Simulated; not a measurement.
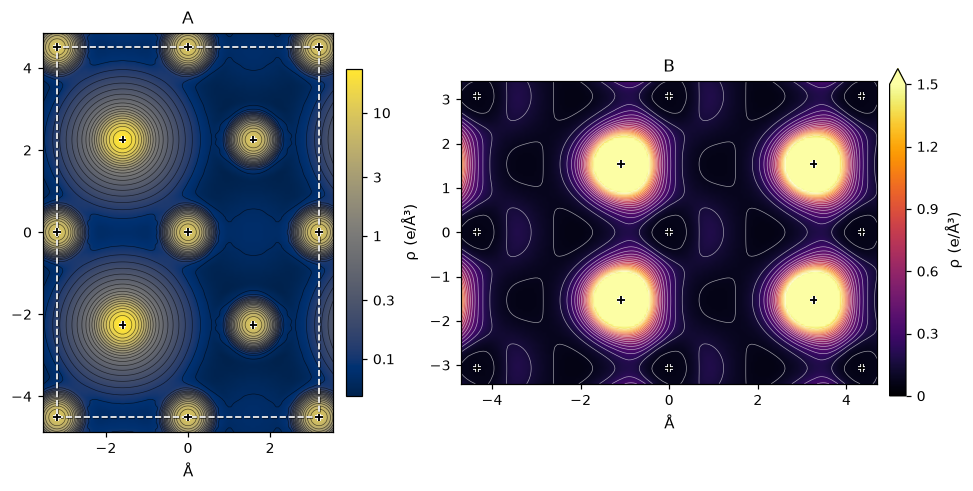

The valence electron density of 2 systems, each on a plane through atoms (crosses mark nuclei in the plane).

These are results of DFT LDA, scalar-relativistic, plane waves, PAW, not measurements.

System 1: AlN, the (011) plane of the conventional cell. Space group F-43m; a cell that goes back to a database of computed crystals (as listed there, or changed since), not necessarily the ambient phase.

```cif
data_structure
_symmetry_space_group_name_H-M 'P 1'
_symmetry_Int_Tables_number 1
_cell_length_a 4.3423
_cell_length_b 4.3423
_cell_length_c 4.3423
_cell_angle_alpha 90.000
_cell_angle_beta 90.000
_cell_angle_gamma 90.000
_cell_volume 81.88
loop_
_atom_site_label
_atom_site_type_symbol
_atom_site_fract_x
_atom_site_fract_y
_atom_site_fract_z
_atom_site_occupancy
Al1 Al 0.50000 0.50000 0.00000 1
Al2 Al 0.00000 0.50000 0.50000 1
Al3 Al 0.00000 0.00000 0.00000 1
Al4 Al 0.50000 0.00000 0.50000 1
N1 N 0.75000 0.75000 0.25000 1
N2 N 0.25000 0.75000 0.75000 1
N3 N 0.25000 0.25000 0.25000 1
N4 N 0.75000 0.25000 0.75000 1
```

System 2: Li3Sb, the (011) plane of the conventional cell. Space group Fm-3m.

```xyz
16
Lattice="6.3808 0.0000 0.0000 0.0000 6.3808 0.0000 0.0000 0.0000 6.3808" Properties=species:S:1:pos:R:3 pbc="T T T"
Li    1.5952    1.5952    1.5952
Li    4.7856    4.7856    1.5952
Li    4.7856    1.5952    4.7856
Li    1.5952    4.7856    4.7856
Li    4.7856    1.5952    1.5952
Li    1.5952    4.7856    1.5952
Li    1.5952    1.5952    4.7856
Li    4.7856    4.7856    4.7856
Li    3.1904    0.0000    0.0000
Li    0.0000    3.1904    0.0000
Li    0.0000    0.0000    3.1904
Li    3.1904    3.1904    3.1904
Sb    0.0000    0.0000    0.0000
Sb    3.1904    3.1904    0.0000
Sb    3.1904    0.0000    3.1904
Sb    0.0000    3.1904    3.1904
```

Question: Match each panel to its system.

Answer: Panel A is system 2, Li3Sb: the plane holds Li and Sb. Li–Sb (2.76 Å): the density is about 0.24 e/Å³ at the midpoint. Panel B is system 1, AlN: the plane holds Al and N. Al–N (1.88 Å): ρ is about 0.7 e/Å³ halfway.

Wall-clock times: LDA cell relaxation (2 atoms), 4.3 s on one thread of Intel Xeon Platinum 8559C (Emerald Rapids); LDA single point (4 atoms), 95 s on one thread of Intel Xeon at 2.5 GHz (Skylake/Cascade Lake). Launch command of the longer: `dft run input.yaml --threads 1 --pin off --max-ram 2560MiB --backend cpu --events-out ev --progress --plain --runs-dir out`. Each time covers all that its run computed. The hosts were shared, so the times are rough. The program was a development build.
